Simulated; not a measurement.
**W3O8: single-point calculation (part 1 of 2)**

The run: single-point calculation of W3O8 (11 atoms in the cell). Method and program: DFT r2SCAN, scalar-relativistic, plane waves, PAW, spin-polarised.

The structure derives from a Materials Project entry. It belongs to a series of runs on one base structure; here: the database's cell and atoms. Figures and captions count atoms from 1; the log counts them from 0 in places.

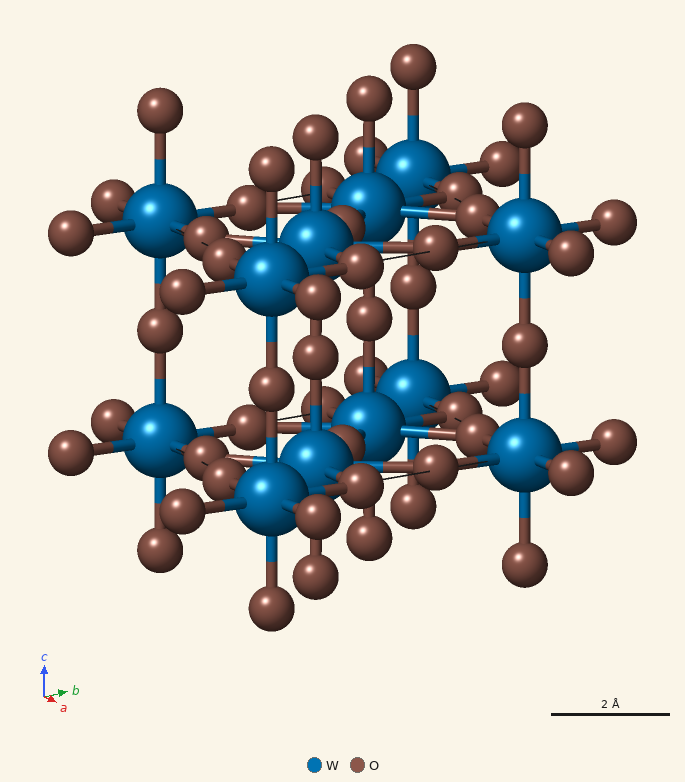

Figure 1. The structure (ball-and-stick view of the cell of the calculation, seen slightly off an axis; bonded neighbours outside the cell are drawn too). An atom can appear more than once, as a periodic image.

## Summary

```tsv
quantity	value
outcome	converged
space group (tolerance 0.01 Å)	Cmmm (65)
electrons treated	90
free energy	−35744.3327 eV
Fermi energy	11.155 eV
gap on the k-point mesh	none (metallic)
net moment of the cell	1.15 μB
integrated absolute moment	1.30 μB
pressure	−2.56 GPa
largest force (length of the vector)	0.060 eV/Å
hardware	2 threads of Oxide Virtual Turin-like (Zen 5), 32 GiB of memory available, shared host
wall time	3.7 min (CPU time 6.8 min)
peak memory	1.8 GiB
```

## Notes

The electronic state found may not be the lowest one. Warnings of the run: no lower state was ruled out. Spin–orbit coupling is left out, which matters for W.

## Input
```yaml
crystal:
  lattice:
    - [3.1848172493, -5.2506037314, 0.0]
    - [3.1848172493, 5.2506037314, 0.0]
    - [0.0, 0.0, 3.79111389]
  atoms:
    - { symbol: W, position: [0.68419384, 0.31580616, 0.0] }
    - { symbol: W, position: [0.31580616, 0.68419384, 0.0] }
    - { symbol: W, position: [0.0, 0.0, 0.0], spin: 0.45 }
    - { symbol: O, position: [0.33727908, 0.03468753, 0.0] }
    - { symbol: O, position: [0.66272092, 0.96531247, 0.0] }
    - { symbol: O, position: [0.03468753, 0.33727908, 0.0] }
    - { symbol: O, position: [0.96531247, 0.66272092, 0.0] }
    - { symbol: O, position: [0.5, 0.5, 0.0] }
    - { symbol: O, position: [0.0, 0.0, 0.5] }
    - { symbol: O, position: [0.31082164, 0.68917836, 0.5] }
    - { symbol: O, position: [0.68917836, 0.31082164, 0.5] }
basis:
  ecutwfc: 500
kpoints:
  mp_grid: { grid: [8, 8, 10] }
hamiltonian:
  xc: r2scan
scf:
  occupations: { method: gaussian, width: 0.1 }
output:
  forces: true
  stress: true
  eigenvalues: true
  populations: true
magnetization:
  spin_polarized: true
```

Launch command:
```bash
dft run input.yaml --threads 2 --pin off --max-ram 5120MiB --backend cpu --events-out ev --progress --plain --runs-dir out
```

## The program's output
```
Engine: dft, x86_64-unknown-linux-gnu
Pseudopotentials: kind: paw
Pseudopotential: W, paw, valence charge 14, recommended cutoff 500 eV (meta_gga), W.paw
Pseudopotential: O, paw, valence charge 6, recommended cutoff 500 eV (meta_gga), O.paw
Functional definition: r2SCAN
  parameter k0 = 0.174
  parameter k1 = 0.065
  parameter a1 = 4.9479
  exchange = r2scan_x(k0 = k0, k1 = k1, a1 = a1)
  correlation = r2scan_c
Crystal: 11 atoms, lattice volume = 126.792 Å³
Basis set: ecut = 500 eV, 3217 PW (Γ), exchange–correlation on 180×180×120 points (64 copies of the dense FFT grid, shifted against one another)
Bands: 57, of which v1, the nominal top of the filled ones, is band 45 counted from 1 (44 counted from 0)
Symmetry: 8 space group operations
Space group: Cmmm (ITA 65), of the structure as read, at distance tolerance 5.0e-5 Å
Magnetic group: BNS 65.481 (UNI 579), of the structure as read, at distance tolerance 5.0e-5 Å
k-points: 126 of 640
Non-local potential: W, projectors of the file, l = 0: 3, l = 1: 2, l = 2: 2, l = 3: 1
Non-local potential: O, projectors of the file, l = 0: 2, l = 1: 2, l = 2: 1
PAW form: soft (Blöchl's): semilocal exchange-correlation on the pseudo side does not see the compensation charge
PAW frozen core: W, regenerated for the run's functional (the file was generated under x = pbe(κ = 0.804, μ = 0.2195149727645171), c = pbe(β = 0.06672455060314922))
PAW frozen core: O, regenerated for the run's functional (the file was generated under x = pbe(κ = 0.804, μ = 0.2195149727645171), c = pbe(β = 0.06672455060314922))
PAW one-centre angular grid: W, 590 points (default); XC on 160 Gauss nodes
PAW one-centre angular grid: O, 302 points (default); XC on 160 Gauss nodes
Initial density: superposition of atomic densities (chi_scale 0.1, normalization cell, long waves kept (reshape's long-wave potential 0.01 eV rms))
Starting moments: Σ|m| = 0.45 μB on 1 of 11 sites
Initial wavefunctions: pseudopotential atomic-orbital guess
Functional: x = r2scan, c = r2scan; τ floored in thin density (d = 2e-4 eV/Å³)
SCF iter   1: F=—  HF=-35750.135065 eV  |F-HF|=—  |Δ(HF+E_count)|=         —  Δρ=7.44e-2 (↑7.37e-2 ↓7.44e-2)  dr2=3.05e1  dr2_τ=7.80e-1  dr2_m=6.11e-2  M=0.639 μB ∫|m|=0.659 μB  β_m=0.71  ethr=3.10e-3  ⟨swp⟩=5.8  Hψ=54053  notcnv=0  defer=14
Mixer restart at iter 1: flushing history
preconditioner: auto → Kerker (q_TF=auto, 2.577 Å⁻¹)  [metal: Δε(μ)=0.001 eV  Ē_g=13.862 eV  σ=0.100 eV  W_gap=0.01  n_scr=36 (ndim 8)  ℏωp=26.8 eV  f_vac=0.028  D(μ)=5.53/eV (n_scr^D=44)]
spin=Collinear: Kerker preconditioning applied to the charge; magnetization (m = ρ↑ − ρ↓) channel mixes plain (no charge-response kernel on spin).
SCF iter   2: F=—  HF=-35745.067055 eV  |F-HF|=—  |Δ(HF+E_count)|=    5.07e0  Δρ=3.76e-2 (↑3.69e-2 ↓3.76e-2)  dr2=7.42e0  dr2_τ=1.46e-1  dr2_m=1.74e-2  M=0.697 μB ∫|m|=0.720 μB  β_m=1.00  ethr=3.10e-3  ⟨swp⟩=3.0  Hψ=28941  notcnv=0  defer=854  κ⁻¹=1.0e0(r=1)
SCF iter   3: F=—  HF=-35744.203442 eV  |F-HF|=—  |Δ(HF+E_count)|=   8.64e-1  Δρ=1.85e-2 (↑1.83e-2 ↓1.85e-2)  dr2=8.40e-1  dr2_τ=2.34e-2  dr2_m=2.06e-4  M=0.750 μB ∫|m|=0.788 μB  β_m=1.00  ethr=3.10e-3  ⟨swp⟩=3.0  Hψ=25169  notcnv=0  defer=876  κ⁻¹=6.0e-2(r=2)
SCF iter   4: F=—  HF=-35744.230351 eV  |F-HF|=—  |Δ(HF+E_count)|=   2.69e-2  Δρ=1.24e-2 (↑1.23e-2 ↓1.24e-2)  dr2=3.32e-1  dr2_τ=9.50e-3  dr2_m=3.61e-4  M=0.798 μB ∫|m|=0.848 μB  β_m=1.00  ethr=9.34e-4  ⟨swp⟩=2.0  Hψ=18590  notcnv=0  defer=984  κ⁻¹=4.8e-3(r=3)
SCF iter   5: F=—  HF=-35744.286372 eV  |F-HF|=—  |Δ(HF+E_count)|=   5.60e-2  Δρ=3.87e-3 (↑3.87e-3 ↓2.56e-3)  dr2=4.54e-2  dr2_τ=7.71e-4  dr2_m=1.73e-3  M=0.939 μB ∫|m|=1.012 μB  β_m=1.00  ethr=3.69e-4  ⟨swp⟩=2.2  Hψ=23821  notcnv=0  defer=984  κ⁻¹=2.6e-4(r=4)
SCF iter   6: F=—  HF=-35744.316721 eV  |F-HF|=—  |Δ(HF+E_count)|=         —  Δρ=5.18e-3 (↑5.18e-3 ↓2.74e-3)  dr2=6.43e-2  dr2_τ=1.44e-3  dr2_m=6.49e-3  M=1.084 μB ∫|m|=1.188 μB  β_m=1.00  ethr=5.04e-5  ⟨swp⟩=1.6  Hψ=15723  notcnv=0  defer=982
Mixer restart at iter 6: flushing history
SCF iter   7: F=—  HF=-35744.329390 eV  |F-HF|=—  |Δ(HF+E_count)|=   1.27e-2  Δρ=3.85e-3 (↑3.85e-3 ↓2.71e-3)  dr2=6.13e-2  dr2_τ=4.76e-4  dr2_m=1.51e-3  M=1.158 μB ∫|m|=1.290 μB  β_m=1.00  ethr=5.04e-5  ⟨swp⟩=2.0  Hψ=21105  notcnv=0  defer=982  κ⁻¹=1.0e0(r=1)
SCF iter   8: F=—  HF=-35744.331365 eV  |F-HF|=—  |Δ(HF+E_count)|=   1.98e-3  Δρ=2.40e-3 (↑1.75e-3 ↓2.40e-3)  dr2=3.20e-2  dr2_τ=1.87e-4  dr2_m=2.12e-4  M=1.207 μB ∫|m|=1.370 μB  β_m=1.00  ethr=5.04e-5  ⟨swp⟩=2.0  Hψ=21520  notcnv=0  defer=983  κ⁻¹=1.7e-1(r=2)
SCF iter   9: F=—  HF=-35744.331694 eV  |F-HF|=—  |Δ(HF+E_count)|=   3.29e-4  Δρ=7.99e-4 (↑7.99e-4 ↓7.47e-4)  dr2=4.86e-3  dr2_τ=4.58e-5  dr2_m=6.65e-5  M=1.157 μB ∫|m|=1.311 μB  β_m=1.00  ethr=3.56e-5  ⟨swp⟩=2.0  Hψ=22928  notcnv=0  defer=983  κ⁻¹=5.3e-3(r=3)
SCF iter  10: F=—  HF=-35744.331254 eV  |F-HF|=—  |Δ(HF+E_count)|=   4.40e-4  Δρ=8.30e-4 (↑8.30e-4 ↓5.62e-4)  dr2=2.77e-3  dr2_τ=4.63e-5  dr2_m=1.76e-4  M=1.160 μB ∫|m|=1.317 μB  β_m=1.00  ethr=5.40e-6  ⟨swp⟩=2.1  Hψ=23180  notcnv=0  defer=981  κ⁻¹=2.6e-3(r=4)
SCF iter  11: F=—  HF=-35744.332576 eV  |F-HF|=—  |Δ(HF+E_count)|=   1.32e-3  Δρ=3.36e-4 (↑3.17e-4 ↓3.36e-4)  dr2=1.16e-3  dr2_τ=4.58e-6  dr2_m=1.24e-5  M=1.140 μB ∫|m|=1.287 μB  β_m=1.00  ethr=3.08e-6  ⟨swp⟩=2.1  Hψ=23197  notcnv=0  defer=978  κ⁻¹=2.2e-3(r=5)
SCF iter  12: F=—  HF=-35744.332604 eV  |F-HF|=—  |Δ(HF+E_count)|=   2.78e-5  Δρ=2.00e-4 (↑1.83e-4 ↓2.00e-4)  dr2=1.51e-4  dr2_τ=3.61e-6  dr2_m=1.36e-5  M=1.149 μB ∫|m|=1.302 μB  β_m=1.00  ethr=1.28e-6  ⟨swp⟩=2.0  Hψ=23923  notcnv=0  defer=978  κ⁻¹=4.2e-4(r=6)
SCF iter  13: F=—  HF=-35744.332655 eV  |F-HF|=—  |Δ(HF+E_count)|=   5.09e-5  Δρ=1.48e-4 (↑1.48e-4 ↓1.36e-4)  dr2=9.14e-5  dr2_τ=1.68e-6  dr2_m=5.38e-6  M=1.148 μB ∫|m|=1.300 μB  β_m=1.00  ethr=1.68e-7  ⟨swp⟩=2.0  Hψ=14669  notcnv=0  defer=978  κ⁻¹=2.3e-4(r=7)
SCF iter  14: F=—  HF=-35744.332713 eV  |F-HF|=—  |Δ(HF+E_count)|=   5.80e-5  Δρ=6.99e-5 (↑6.99e-5 ↓6.44e-5)  dr2=3.00e-5  dr2_τ=2.83e-7  dr2_m=4.54e-7  M=1.147 μB ∫|m|=1.298 μB  β_m=1.00  ethr=1.02e-7  ⟨swp⟩=2.1  Hψ=23019  notcnv=0  defer=978  κ⁻¹=1.2e-4(r=8)
SCF iter  15: F=—  HF=-35744.332728 eV  |F-HF|=—  |Δ(HF+E_count)|=   1.50e-5  Δρ=5.61e-5 (↑5.61e-5 ↓5.07e-5)  dr2=1.41e-5  dr2_τ=1.50e-7  dr2_m=4.02e-7  M=1.146 μB ∫|m|=1.296 μB  β_m=1.00  ethr=3.34e-8  ⟨swp⟩=2.0  Hψ=23304  notcnv=0  defer=978  κ⁻¹=3.8e-5(r=8)
SCF iter  16: F=—  HF=-35744.332723 eV  |F-HF|=—  |Δ(HF+E_count)|=   5.17e-6  Δρ=2.62e-5 (↑2.62e-5 ↓2.50e-5)  dr2=4.25e-6  dr2_τ=4.75e-8  dr2_m=1.30e-7  M=1.145 μB ∫|m|=1.295 μB  β_m=1.00  ethr=1.57e-8  ⟨swp⟩=2.3  Hψ=24956  notcnv=0  defer=978  κ⁻¹=1.2e-5(r=8)
SCF iter  17: F=—  HF=-35744.332726 eV  |F-HF|=—  |Δ(HF+E_count)|=   3.20e-6  Δρ=1.78e-5 (↑1.78e-5 ↓1.56e-5)  dr2=1.47e-6  dr2_τ=2.12e-8  dr2_m=9.88e-8  M=1.145 μB ∫|m|=1.296 μB  β_m=1.00  ethr=4.72e-9  ⟨swp⟩=2.0  Hψ=24349  notcnv=0  defer=978  κ⁻¹=3.3e-5(r=8)
SCF iter  18: F=—  HF=-35744.332725 eV  |F-HF|=—  |Δ(HF+E_count)|=   6.97e-7  Δρ=1.20e-5 (↑1.20e-5 ↓9.42e-6)  dr2=6.79e-7  dr2_τ=8.36e-9  dr2_m=2.16e-8  M=1.146 μB ∫|m|=1.297 μB  β_m=1.00  ethr=1.63e-9  ⟨swp⟩=2.0  Hψ=24222  notcnv=0  defer=978  κ⁻¹=4.1e-5(r=8)
SCF iter  19: F=—  HF=-35744.332725 eV  |F-HF|=—  |Δ(HF+E_count)|=   1.00e-7  Δρ=8.65e-6 (↑8.65e-6 ↓7.36e-6)  dr2=3.00e-7  dr2_τ=4.75e-9  dr2_m=2.45e-8  M=1.146 μB ∫|m|=1.297 μB  β_m=1.00  ethr=7.54e-10  ⟨swp⟩=2.3  Hψ=23702  notcnv=0  defer=978  κ⁻¹=4.0e-5(r=8)
SCF iter  20: F=—  HF=-35744.332726 eV  |F-HF|=—  |Δ(HF+E_count)|=   2.22e-7  Δρ=4.54e-6 (↑4.54e-6 ↓4.05e-6)  dr2=4.73e-8  dr2_τ=2.11e-9  dr2_m=1.01e-8  M=1.146 μB ∫|m|=1.296 μB  β_m=1.00  ethr=3.33e-10  ⟨swp⟩=2.0  Hψ=24361  notcnv=0  defer=978  κ⁻¹=1.1e-4(r=8)
SCF iter  21: F=—  HF=-35744.332726 eV  |F-HF|=—  |Δ(HF+E_count)|=   6.12e-8  Δρ=2.30e-6 (↑1.96e-6 ↓2.30e-6)  dr2=1.09e-8  dr2_τ=4.01e-10  dr2_m=1.46e-9  M=1.146 μB ∫|m|=1.296 μB  β_m=1.00  ethr=5.26e-11  ⟨swp⟩=2.0  Hψ=25707  notcnv=0  defer=978  κ⁻¹=1.4e-5(r=8)
SCF iter  22: F=—  HF=-35744.332725 eV  |F-HF|=—  |Δ(HF+E_count)|=   1.61e-8  Δρ=4.07e-6 (↑4.07e-6 ↓1.52e-6)  dr2=6.29e-8  dr2_τ=1.43e-9  dr2_m=4.42e-9  M=1.146 μB ∫|m|=1.296 μB  β_m=1.00  ethr=1.21e-11  ⟨swp⟩=10.0  Hψ=54469  notcnv=0  κ⁻¹=5.6e-5(r=8)
SCF iter  23: F=-35744.332725 eV  HF=-35744.332725 eV  |F-HF|=1.42e-9  |Δ(HF+E_count)|=   1.86e-9  Δρ=7.89e-7 (↑7.80e-7 ↓7.89e-7)  dr2=3.90e-9  dr2_τ=6.16e-11  dr2_m=4.20e-11  M=1.146 μB ∫|m|=1.296 μB  ethr=1.21e-11  ⟨swp⟩=3.5  Hψ=38085  notcnv=0
SCF 1 converged in 23 iterations: F = -35744.332725 eV  dr2 = 3.90e-9
  greatest PAW one-centre occupation: 0.999 electrons in one spin orbital (limit 2), on the W atom at site 2 (counted from 0), in its partial waves of l = 0
```
